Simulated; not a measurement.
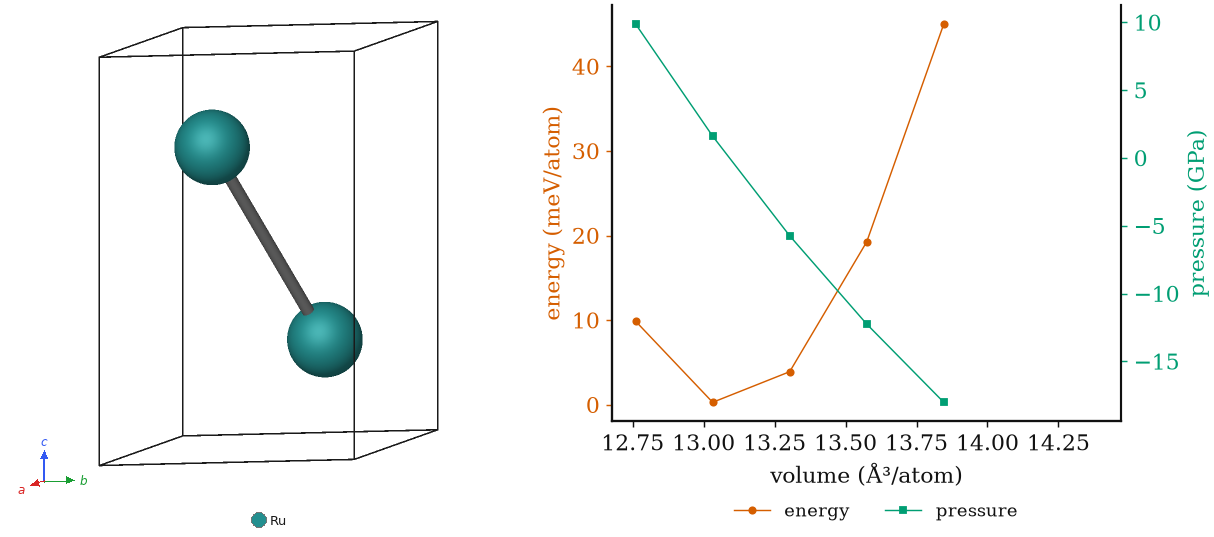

The figure shows the energy and pressure against volume for Ru, space group P6_3/mmc (No. 194). The conventional cell is drawn beside the plot.

Cell as given: a = 2.706 Å, b = 2.706 Å, c = 4.282 Å, α = 90.00°, β = 90.00°, γ = 120.00°; 2 atoms.

Calculation: plane-wave DFT, no spin polarisation; energies at scaled volumes of the given cell, shape and fractions fixed, counted from the fit's minimum, third-order Birch-Murnaghan fit. Level: LDA.

```csv
setting,value
k mesh,11×11×6
occupations,Fermi–Dirac
smearing width,0.05 eV
potentials,built-in PAW
wave cutoff,420 eV
density cutoff,1680 eV
```

The points at volume 14.12 Å³/atom and 14.39 Å³/atom are left out of the plot. What values does the calculation give there?

```
volume (Å³/atom)  energy (meV/atom)  pressure (GPa)
           14.12                 80          -23.13
           14.39                123          -27.64
```

Keep in mind: the atomic fractions, and in a volume scan the shape, are frozen while scaling, which makes layered, chain and framework solids too stiff.

Cost: the LDA equation of state behind this (2 atoms in its input) took 6.5 s (wall time) on 2 threads of Intel Xeon Platinum 8375C (Ice Lake). The host was shared with other jobs. The program was a development build.
